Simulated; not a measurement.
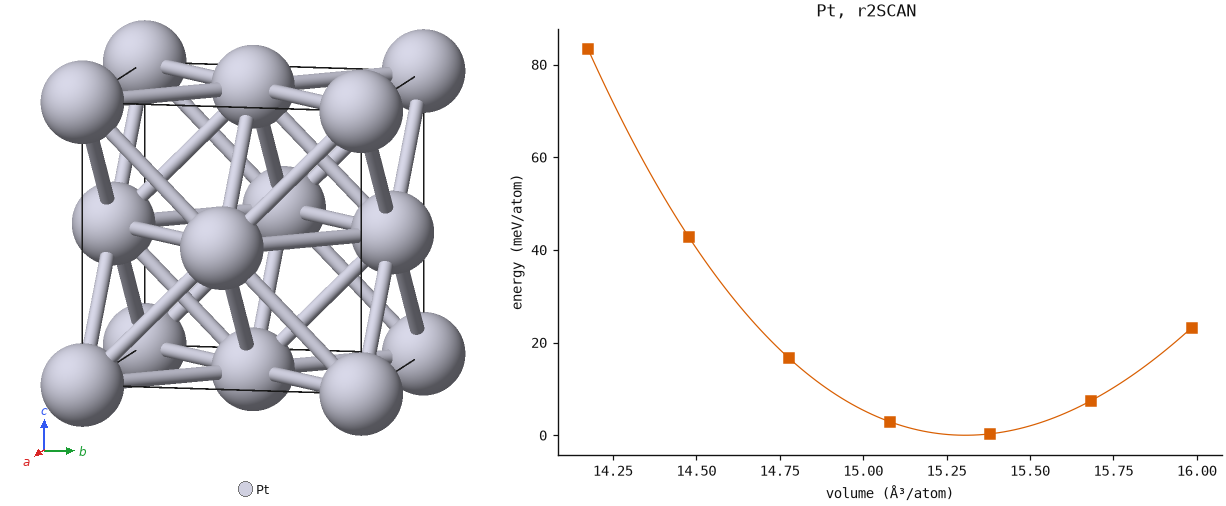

Plotted: energy against volume for Pt, space group Fm-3m (No. 225). The conventional cell is drawn beside the plot.

Starting cell:
```
Pt
1.0
     0.00000    1.96090    1.96090
     1.96090    0.00000    1.96090
     1.96090    1.96090    0.00000
Pt
1
Direct
  0.00000 0.00000 0.00000
```

How it was computed, with an electronic-structure code: all-electron LAPW DFT, no spin polarisation; energies at scaled volumes of the given cell, shape and fractions fixed, counted from the fit's minimum, third-order Birch-Murnaghan fit. Level: r2SCAN.

k mesh 12×12×12; occupations Fermi–Dirac; smearing width 0.05 eV; potentials all electron LAPW, scalar relativistic; program settings basis error eV/atom 0.001.

From this curve and the settings, what does the calculation give for the pressure at the same points?

The pressure falls from 25.62 GPa at volume 14.18 Å³/atom to −10.44 GPa at 15.98 Å³/atom, and changes sign near 15.31 Å³/atom.

| volume (Å³/atom) | pressure (GPa) |
| --- | --- |
| 14.18 | 25.62 |
| 14.48 | 17.58 |
| 14.78 | 10.48 |
| 15.08 | 4.21 |
| 15.38 | −1.32 |
| 15.68 | −6.19 |
| 15.98 | −10.44 |

Caveats: spin-orbit coupling left out, heavy elements.

A run of the r2SCAN equation of state behind this needed 2.5 min of wall time on one thread of Arm Neoverse N1. The host was shared, so the time is rough. The program was a development build.
